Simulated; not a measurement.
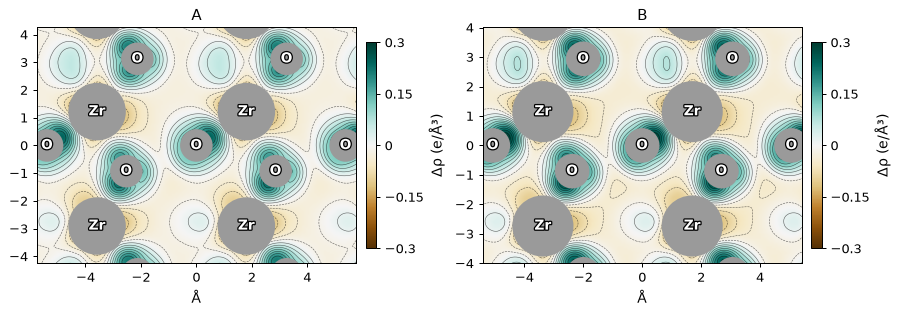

ZrO₂: deformation density on the (101) plane of the conventional cell at two volumes, with the same fractional coordinates and one colour scale. Grey discs cover the cores.

Space group Pca2_1. This isn't the usual form at ambient conditions.

The calculation used DFT PBE, scalar-relativistic, plane waves, PAW.

Which panel is the larger cell, by how much, and what changes?

Answer. A is the larger cell: A has 120 % of the volume of B.
- The pressure is 6 GPa in B and −26 GPa in A.
- Bader charges stay at Zr +2.60 and O −1.30 e.
- The rearranged charge is 0.32 e an atom in B and 0.32 e in A.
- The scaled cell isn't relaxed: forces reach 0.6 eV/Å.

Run times: 61 s (base cell) and 58 s (scaled cell), on 2 threads of Intel(R) Xeon(R) 6975P-C (Granite Rapids), with other jobs on the host.
